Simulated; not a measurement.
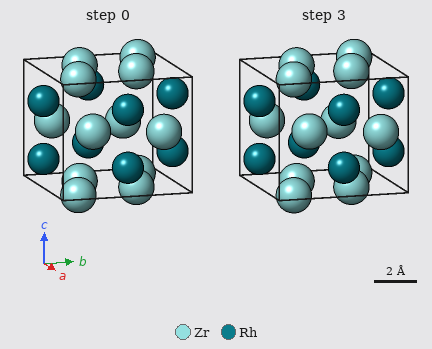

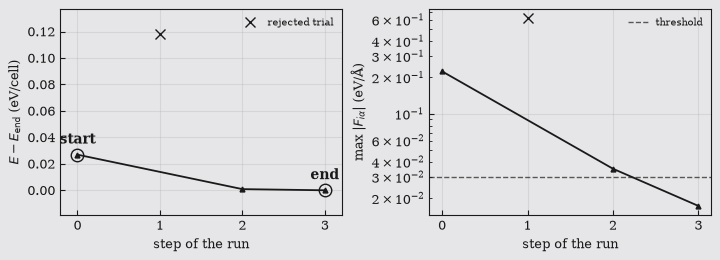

First and last geometry of a relaxation of solid Zr$_{2}$Rh (set up in Ibam) (coarse preliminary run), with the history of the run. A spheres-only model of the conventional cell (2 times the calculation's cell), seen slightly off an axis. Lengths and directions refer to the drawn axes.

Case: input drawn at random.

These are results of an electronic-structure code, DFT PBE, scalar-relativistic, plane waves, PAW, not measurements.

Input file:
```yaml
crystal:
  lattice:
    - [-3.238770851, 3.2479985191, 2.8398335002]
    - [3.238770851, -3.2479985191, 2.8398335002]
    - [3.238770851, 3.2479985191, -2.8398335002]
  atoms:
    - { symbol: Zr, position: [0.831943095, 0.1679463825, 0.9998894775] }
    - { symbol: Zr, position: [0.168056905, 0.8320536175, 0.0001105225] }
    - { symbol: Zr, position: [0.331943095, 0.3320536175, 0.6639967125] }
    - { symbol: Zr, position: [0.668056905, 0.6679463825, 0.3360032875] }
    - { symbol: Rh, position: [0.25, 0.75, 0.5] }
    - { symbol: Rh, position: [0.75, 0.25, 0.5] }
basis:
  ecutwfc: 420
  ecutrho_ratio: 12
kpoints:
  mp_grid: { kspacing: 0.95 }
hamiltonian:
  xc: pbe
scf:
  occupations: { method: gaussian, width: 0.1 }
output:
  forces: false
  stress: false
  eigenvalues: true
relax:
  adjacent_minimum: "off"
  f_tol: 0.03
  max_steps: 5
```

Run as
```bash
dft run input.yaml --threads 1 --pin off --max-ram 1331MiB --backend cpu --events-out ev --progress --plain --runs-dir out
```

Did the run converge, and what did it change?

It converged. The energy falls by 26.9 meV per cell of the calculation in 2 accepted moves (3 points after the start). The largest force component goes from 0.22 to 0.017 eV/Å. The line search rejected the trial step at point 1 of the run, counted from 0. The largest moves, 0.054 Å, are those of Zr1, Zr2, Zr3 and Zr4. Zr4 goes along [−1 −1 0]. Rh stays in place. The cell doesn't change. Among the contacts that change: Zr1–Zr2 3.082 → 2.975 Å, Zr1–Zr2 (another image) 3.214 → 3.265 Å, Zr1–Zr3 3.418 → 3.442 Å, Zr1–Zr4 3.409 → 3.433 Å. Among the angles between lasting bonds that change: Rh5–Zr3–Rh5 148.8° → 146.7°. The space group stays Ibam (No. 72). The run took roughly 5 core-seconds on a shared host.
